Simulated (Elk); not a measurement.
Structure data:

```xyz
2
Lattice="3.7785 0.0000 0.0000 0.0000 3.7785 0.0000 0.0000 0.0000 3.7785" Properties=species:S:1:pos:R:3 pbc="T T T"
Tb    0.0000    0.0000    0.0000
Tl    1.8892    1.8892    1.8892
```

### What does this file describe?

Formula: TbTl. The space group is Pm-3m (No. 221); the lattice is primitive cubic. Among the common structure types it is caesium chloride (CsCl, B2) type. With Z = 1, the cell contains 1 Tb, 1 Tl. The neighbours of Tb are eight Tl in a cubic arrangement at 3.27 Å. Around each Tl lie eight Tb in a cubic arrangement at 3.27 Å. The bonds build a three-dimensional framework.

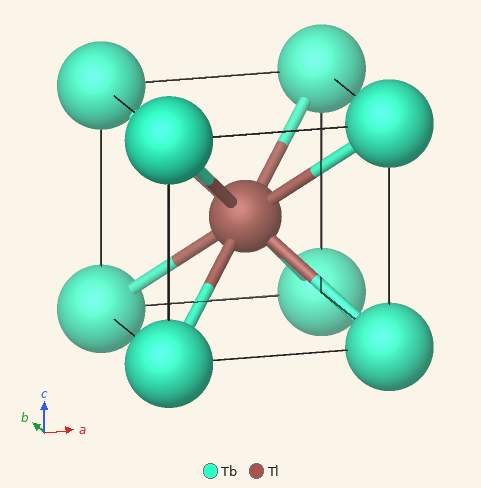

The crystal in a ball-and-stick representation, seen slightly off an axis. The lines enclose the conventional unit cell; boundary atoms appear with their images.

Provenance: a structure listed in the Materials Project. Earlier steps of the study may have refined or changed the cell and positions. It went into a calculation with Elk.

Timing: the Elk run behind this (2 atoms in its input) took 3.7 min (wall time) on one thread (processor not recorded). Command: `OMP_NUM_THREADS=1 elk`.
